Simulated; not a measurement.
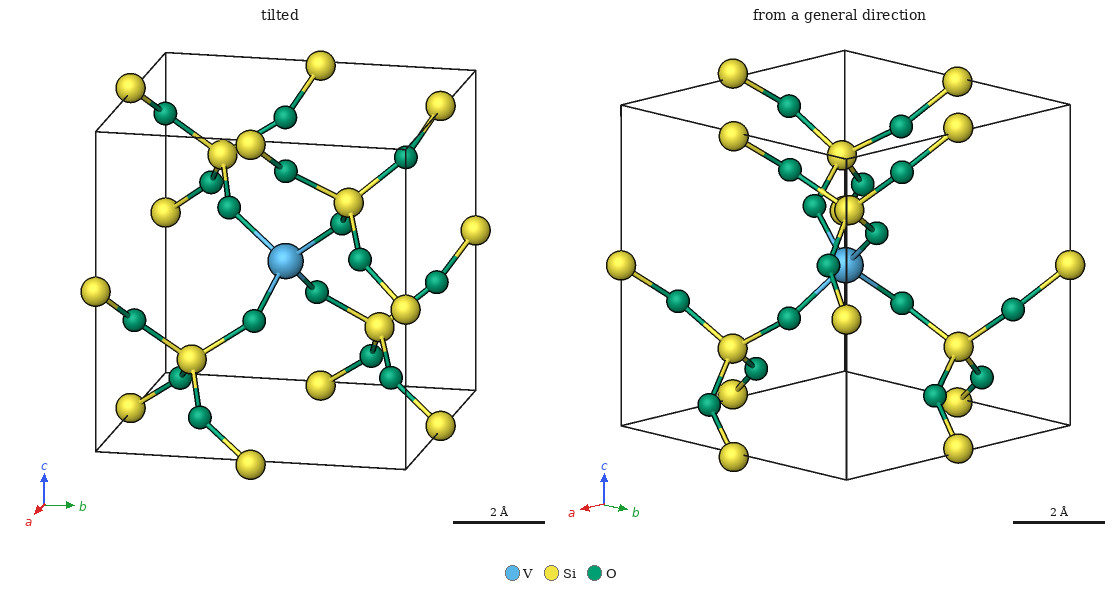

This ball-and-stick model is shown slightly off an axis and from a general direction. Atoms at the boundary of the supercell (the box) are drawn once for each face, edge or corner they touch. The host is SiO2, in a cell of 24 sites, and the cell is neutral.

Identify the point defect.

Answer. Vanadium on a silicon site (a substitutional impurity). It is bonded to four O in a tetrahedral arrangement at about 1.8 Å.

Level of theory and settings: unnamed code, DFT PBEsol, scalar-relativistic, plane waves, PAW, E_cut = 420 eV, a 2×2×2 grid in reciprocal space, Gaussian smearing of 0.02 eV, collinear spins.

Does a spin moment come with the defect?

Answer. Yes, a net moment of 1.0 μB per cell in this solution.

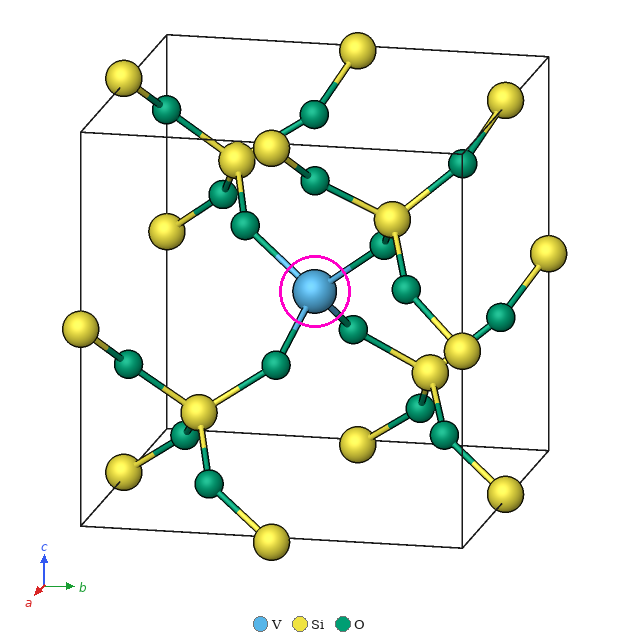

The same cell with a ring at the defect's site.

The atoms were relaxed in the host's cell with the program, DFT PBEsol, scalar-relativistic, plane waves, PAW.

Timing: the PBEsol relaxation behind this (24 atoms in its input) took 14 s of wall time on 8 threads of Arm Neoverse V1, with a peak memory of 0.63 GiB. The machine was shared with other jobs. The program was a development build.
